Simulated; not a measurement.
Al₃In₄Sb₇: single-point calculation (part 1 of 2)

The run: single-point calculation of Al₃In₄Sb₇ (slab, 14 atoms in the cell). Method and program: DFT r2SCAN, scalar-relativistic, plane waves, PAW, no spin polarisation.

The structure derives from a Materials Project entry. It belongs to a series of runs on one base structure; here: (1 0 0) slab cut from the bulk. Figures and captions count atoms from 1; the log counts them from 0 in places.

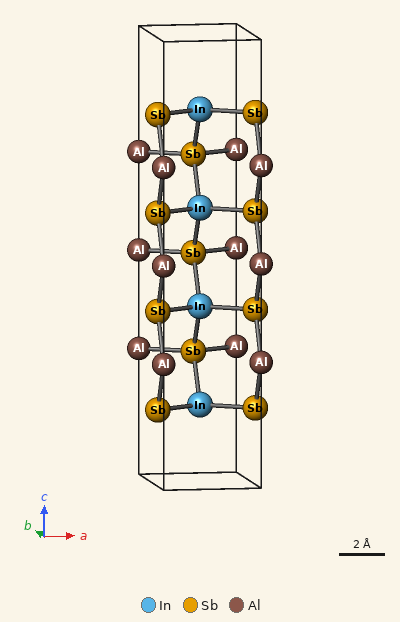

*The input geometry (ball-and-stick view of the cell of the calculation, with the vacuum cut short, seen slightly off an axis). An atom can appear more than once, as a periodic image.*

Near neighbours in the periodic cell (some may lie outside the picture): In has 3 Sb at 2.82 Å; Sb has 1 Al at 2.69 Å and 2 In at 2.82 Å; Al has 4 Sb at 2.69 Å; Sb has 2 Al at 2.69 Å and 2 In at 2.82 Å; In has 4 Sb at 2.82 Å.

## Summary

- outcome: converged
- electrons treated: 166
- free energy: −69562.9861 eV
- work function, top face: 4.54 eV
- work function, bottom face: 4.54 eV
- Fermi energy: 1.663 eV
- gap on the k-point mesh: 0.18 eV
- work function (upper face): 4.54 eV
- largest force (length of the vector): 1.261 eV/Å
- hardware: 2 threads of Intel Xeon @ 2.50GHz (Skylake/Cascade Lake), 189 GiB of memory available, shared host
- wall time: 4.2 min (CPU time 8.1 min)
- peak memory: 3 GiB

## Notes

The program warns: the exchange-correlation potential is rough where the density is thin.

## The input
```yaml
crystal:
  lattice:
    - [4.4978524168, 0.0, 0.0]
    - [0.0, 6.3580304429, 0.0]
    - [0.0, 0.0, 28.4935572503]
  atoms:
    - { symbol: In, position: [0.5, 0.5, 0.263217398] }
    - { symbol: Sb, position: [0.0, 0.2330317753, 0.263217398] }
    - { symbol: Al, position: [0.0, 0.0, 0.342144932] }
    - { symbol: Sb, position: [0.5, 0.7669682247, 0.342144932] }
    - { symbol: In, position: [0.5, 0.5, 0.421072466] }
    - { symbol: Sb, position: [0.0, 0.2330317753, 0.421072466] }
    - { symbol: Al, position: [0.0, 0.0, 0.5] }
    - { symbol: Sb, position: [0.5, 0.7669682247, 0.5] }
    - { symbol: In, position: [0.5, 0.5, 0.578927534] }
    - { symbol: Sb, position: [0.0, 0.2330317753, 0.578927534] }
    - { symbol: Al, position: [0.0, 0.0, 0.657855068] }
    - { symbol: Sb, position: [0.5, 0.7669682247, 0.657855068] }
    - { symbol: In, position: [0.5, 0.5, 0.736782602] }
    - { symbol: Sb, position: [0.0, 0.2330317753, 0.736782602] }
basis:
  ecutwfc: 500
kpoints:
  mp_grid: { grid: [6, 4, 1] }
hamiltonian:
  xc: r2scan
scf:
  occupations: { method: gaussian, width: 0.05 }
output:
  forces: true
  stress: true
  eigenvalues: true
  write_density: true
  write_potential: true
  elf: true
  volumetric_format: npy
efield:
  axis: 3
  dipole_correction: true
  ramp_width: 0.04
```

Launched with:
```bash
dft run input.yaml --threads 2 --pin off --max-ram 5120MiB --backend cpu --events-out ev --progress --plain --runs-dir out
```

## What the program printed
```
Engine: dft, x86_64-unknown-linux-gnu
Pseudopotentials: kind: paw
Pseudopotential: In, paw, valence charge 13, recommended cutoff 500 eV (meta_gga), In.paw
Pseudopotential: Sb, paw, valence charge 15, recommended cutoff 500 eV (meta_gga), Sb.paw
Pseudopotential: Al, paw, valence charge 3, recommended cutoff 500 eV (meta_gga), Al.paw
Functional definition: r2SCAN
  parameter k0 = 0.174
  parameter k1 = 0.065
  parameter a1 = 4.9479
  exchange = r2scan_x(k0 = k0, k1 = k1, a1 = a1)
  correlation = r2scan_c
Crystal: 14 atoms, lattice volume = 814.844 Å³
Basis set: ecut = 500 eV, 20733 PW (Γ), exchange–correlation on 144×192×864 points (64 copies of the dense FFT grid, shifted against one another)
Bands: 100, of which v1, the nominal top of the filled ones, is band 83 counted from 1 (82 counted from 0)
Symmetry: 2 space group operations
k-points: 12 of 24 (time reversal used)
Non-local potential: In, projectors of the file, l = 0: 2, l = 1: 2, l = 2: 2, l = 3: 2
Non-local potential: Sb, projectors of the file, l = 0: 2, l = 1: 2, l = 2: 2, l = 3: 2
Non-local potential: Al, projectors of the file, l = 0: 2, l = 1: 2, l = 2: 1
PAW form: soft (Blöchl's): semilocal exchange-correlation on the pseudo side does not see the compensation charge
PAW frozen core: In, regenerated for the run's functional (the file was generated under x = pbe(κ = 0.804, μ = 0.2195149727645171), c = pbe(β = 0.06672455060314922))
PAW frozen core: Sb, regenerated for the run's functional (the file was generated under x = pbe(κ = 0.804, μ = 0.2195149727645171), c = pbe(β = 0.06672455060314922))
PAW frozen core: Al, regenerated for the run's functional (the file was generated under x = pbe(κ = 0.804, μ = 0.2195149727645171), c = pbe(β = 0.06672455060314922))
PAW one-centre angular grid: In, 590 points (default); XC on 289 of its mesh's 2783 points in the sphere
PAW one-centre angular grid: Sb, 590 points (default); XC on 160 Gauss nodes
PAW one-centre angular grid: Al, 302 points (default); XC on 160 Gauss nodes
Initial density: superposition of atomic densities (neutral atoms: chi_scale 0, normalization atom), corrected by the library's trained network
Initial wavefunctions: pseudopotential atomic-orbital guess
Functional: x = r2scan, c = r2scan; τ floored in thin density (d = 2e-4 eV/Å³)
SCF iter   1: F=—  HF=-69562.944489 eV  |F-HF|=—  |Δ(HF+E_count)|=         —  Δρ=4.45e-3  dr2=2.39e-1  dr2_τ=3.88e-2  ethr=1.77e-3  p=0.000 e·Å  D=7.27e-14 V/Å  ΔV_dip=-0.00 eV  dr2_dipole=6.02e-9  V_vac-E_F(+/−)=4.59/4.59 eV  ⟨swp⟩=7.3  Hψ=5141  notcnv=0  defer=32
efield: sawtooth ramp at fractional position 0.9800 (placed from the atoms, in the widest stretch of the axis that holds none; the zero of the levels goes with the place), width 0.0400; the density the first Hamiltonian is built on has a dipole p = 0.000 e·Å; the dipole correction subtracts the counter field D = 7.27e-14 V/Å, which shifts the + side's vacuum level by -0.00 eV against the − side's; the planar-averaged density in the ramp window peaks in size at 8.6e-6 e/Å³
preconditioner: auto → Resta (q_TF=auto, 2.093 Å⁻¹)  ε∞=2.1  [insulator: Δε(μ)=0.186 eV  Ē_g=11.969 eV  σ=0.050 eV  W_gap=0.99  n_scr=140 (ndim 8)  ℏωp=12.7 eV  f_vac=0.419  D(μ)=0.06/eV (n_scr^D=0)  ε∞_Penn≈2.1  vacuum switching on, ρ_ref=1.0e-2 e/Å³]
SCF iter   2: F=—  HF=-69562.983914 eV  |F-HF|=—  |Δ(HF+E_count)|=   3.94e-2  Δρ=1.83e-3  dr2=5.41e-2  dr2_τ=9.42e-4  ethr=1.44e-4  p=-0.000 e·Å  D=-1.05e-5 V/Å  ΔV_dip=0.00 eV  dr2_dipole=1.61e-7  V_vac-E_F(+/−)=4.66/4.66 eV  ⟨swp⟩=3.9  Hψ=2441  notcnv=0  defer=123
SCF iter   3: F=—  HF=-69562.990398 eV  |F-HF|=—  |Δ(HF+E_count)|=   6.48e-3  Δρ=1.02e-3  dr2=7.25e-2  dr2_τ=2.02e-4  ethr=3.26e-5  p=0.000 e·Å  D=5.98e-5 V/Å  ΔV_dip=-0.00 eV  dr2_dipole=2.03e-6  V_vac-E_F(+/−)=4.49/4.49 eV  ⟨swp⟩=2.4  Hψ=1352  notcnv=0  defer=123
SCF iter   4: F=—  HF=-69562.985221 eV  |F-HF|=—  |Δ(HF+E_count)|=   5.18e-3  Δρ=5.15e-4  dr2=6.03e-3  dr2_τ=4.98e-5  ethr=3.26e-5  p=-0.000 e·Å  D=-7.82e-5 V/Å  ΔV_dip=0.00 eV  dr2_dipole=3.15e-6  V_vac-E_F(+/−)=4.59/4.58 eV  ⟨swp⟩=1.9  Hψ=1325  notcnv=0  defer=123
SCF iter   5: F=—  HF=-69562.985704 eV  |F-HF|=—  |Δ(HF+E_count)|=   4.83e-4  Δρ=1.45e-4  dr2=2.38e-4  dr2_τ=4.10e-6  ethr=3.63e-6  p=0.001 e·Å  D=2.62e-4 V/Å  ΔV_dip=-0.01 eV  dr2_dipole=3.57e-5  V_vac-E_F(+/−)=4.55/4.55 eV  ⟨swp⟩=2.0  Hψ=1414  notcnv=0  defer=123
SCF iter   6: F=—  HF=-69562.985951 eV  |F-HF|=—  |Δ(HF+E_count)|=   2.47e-4  Δρ=6.25e-5  dr2=6.70e-4  dr2_τ=8.27e-7  ethr=1.44e-7  p=-0.005 e·Å  D=-1.14e-3 V/Å  ΔV_dip=0.03 eV  dr2_dipole=6.78e-4  V_vac-E_F(+/−)=4.56/4.53 eV  ⟨swp⟩=2.2  Hψ=1657  notcnv=0  defer=123
SCF iter   7: F=—  HF=-69562.985883 eV  |F-HF|=—  |Δ(HF+E_count)|=   6.78e-5  Δρ=3.14e-5  dr2=3.10e-5  dr2_τ=2.89e-7  ethr=1.44e-7  p=0.001 e·Å  D=2.06e-4 V/Å  ΔV_dip=-0.01 eV  dr2_dipole=2.20e-5  V_vac-E_F(+/−)=4.54/4.55 eV  ⟨swp⟩=2.0  Hψ=1256  notcnv=0  defer=123
SCF iter   8: F=—  HF=-69562.986094 eV  |F-HF|=—  |Δ(HF+E_count)|=   2.11e-4  Δρ=1.20e-5  dr2=1.83e-6  dr2_τ=4.90e-8  ethr=1.86e-8  p=0.000 e·Å  D=2.44e-5 V/Å  ΔV_dip=-0.00 eV  dr2_dipole=3.08e-7  V_vac-E_F(+/−)=4.54/4.54 eV  ⟨swp⟩=2.0  Hψ=1345  notcnv=0  defer=123
SCF iter   9: F=—  HF=-69562.986096 eV  |F-HF|=—  |Δ(HF+E_count)|=   2.63e-6  Δρ=4.05e-6  dr2=2.68e-7  dr2_τ=4.55e-9  ethr=1.10e-9  p=0.000 e·Å  D=2.22e-6 V/Å  ΔV_dip=-0.00 eV  dr2_dipole=4.82e-9  V_vac-E_F(+/−)=4.54/4.54 eV  ⟨swp⟩=2.1  Hψ=1655  notcnv=0  defer=123
SCF iter  10: F=-69562.986097 eV  HF=-69562.986097 eV  |F-HF|=1.02e-8  |Δ(HF+E_count)|=   3.40e-7  Δρ=1.32e-6  dr2=2.91e-8  dr2_τ=9.41e-10  ethr=6.02e-11  p=0.000 e·Å  D=6.42e-7 V/Å  ΔV_dip=-0.00 eV  dr2_dipole=5.07e-12  V_vac-E_F(+/−)=4.54/4.54 eV  ⟨swp⟩=20.9  Hψ=10803  notcnv=0
SCF 1 converged in 10 iterations: F = -69562.986097 eV  dr2 = 2.91e-8
  greatest PAW one-centre occupation: 0.993 electrons in one spin orbital (limit 2), on the Sb atom at site 13 (counted from 0), in its partial waves of l = 2
```

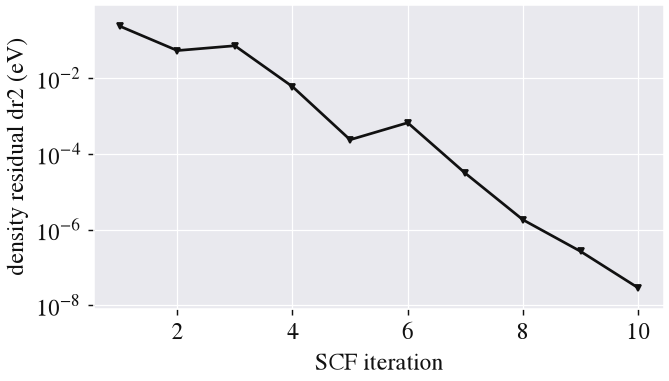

*Convergence of the self-consistent field: density residual dr2 against the SCF iteration.*

The residual comes down, with one marked jump up, by a factor of about 3, at step 6.

```
WARN: The output density's exchange-correlation potential varies sharply where the density is thin. Do not read a vacuum level from v_tot or v_xc, or from such a field of the output density. On a cell that repeats whose density bears no net charge and no dipole along the vacuum's axis use v_es (v_loc + v_h of the components); under efield.dipole_correction with no amplitude use v_es + v_field, which holds any external_charges[].barrier, or the levels of the report's work_function block, which leave it out; under a non-zero efield.amplitude the vacuum is tilted and has no level; on a cell that repeats and bears such a dipole with no correction it is tilted too, and efield.dipole_correction with no amplitude gives each side of its ramp a level where efield: is served; in a cell that repeats whose density bears a net charge (total_charge, or a fill off its count) it is curved and has none; of a slab under crystal.periodic whose density bears no net charge use v_es, which has a level on each side, short of where the two are joined; of another it falls or rises all the way out and has none; of a slab beside external_charges read slab_vacuum_level instead, which it has where they leave it neutral. The grid or the basis barely resolves most such structure, and the values can differ between equally converged runs; as a rule a tighter scf.convergence.dr2_threshold does not remove it. Where the density itself ripples (under the LDA too) a higher basis.ecutwfc lessens it. The files hold the spikes' plane waves up to the density's cutoff. Files: v_tot_of_output_density and the like, and their columns of v_z.tsv (output.write_potential); v_xc_of_output_density and the like, and their columns of v_comp_z.tsv (output.write_potential_components). Measured: with its Gaussian average of σ = 0.25 Å subtracted twice, the exchange-correlation potential is over 0.1 eV at 4737 of the grid points where the equally averaged density (valence and model cores) is under 1e-3 e/Å³, and 2.32 eV at the most among them, at an averaged density of 2.2e-8 e/Å³. The input density's (outcome.potential() and, of a run that writes arrays, v_tot and v_xc) is over 0.1 eV, so measured, at 3834 points of its own thin density, 1.04 eV at the most. See output.write_potential in the manual, Limitations
SCF converged after 10 iterations
Free energy (F): -69562.986097 eV
Harris-Foulkes:  -69562.986097 eV  (|F-HF|=1.02e-8)
Internal energy: -69562.985987 eV  (E = F + TS)
E sigma→0 (E₀):  -69562.986042 eV
Entropy (-TS):   -0.000110 eV (-0.008 meV/atom)
Fermi energy:    1.663347 eV
Dipole field:    D = -0.000001 V/Å  (p = -0.000004 e·Å, saw-weighted, corrected)
Work function:   Φ+ = 4.5404 eV   Φ− = 4.5403 eV
Levels:          The Fermi level and band energies are counted from a zero that moves with the ramp; work functions are not
--- Per-component energies (eV) ---
  E_band       = -2614.332219
  E_kinetic    = 2477.660440
  E_local      = -97721.261687  (includes V_loc(G=0)·N_el)
  E_nonlocal   = 4046.268465
  E_hartree    = 47276.655019
  E_xc         = -1797.908203
  E_vxc        = -1229.584067  (∫ρ·V_xc dr)
  E_paw        = -50377.495869  (= ΣΔE_a)
  E_vpaw       = -4822.931658  (= ΣTr[D̂ρ^β])
  E_aug_tail   = 0.000024  (compensation charges beyond the density's cutoff)
  E_vtau       = 82.215599  (kinetic-family band-sum trace: ∫τ·v_τ [+ j·A + Jᵃ·Aᵃ] dr)
  E_efield     = 0.000000  (sawtooth field / dipole correction)
  E_vefield    = 0.000000  (∫n·V_field dr)
  E_ewald      = 26525.871705
  E_core_change = 7.224118  (= ΣΔE_core)
  E_smearing   = -0.000110  (= −TS)
  E_closure    = -0.000000  (closes the sum)
  Σ components = -69562.986097   (vs F -69562.986097, Δ=0.00e0)
```
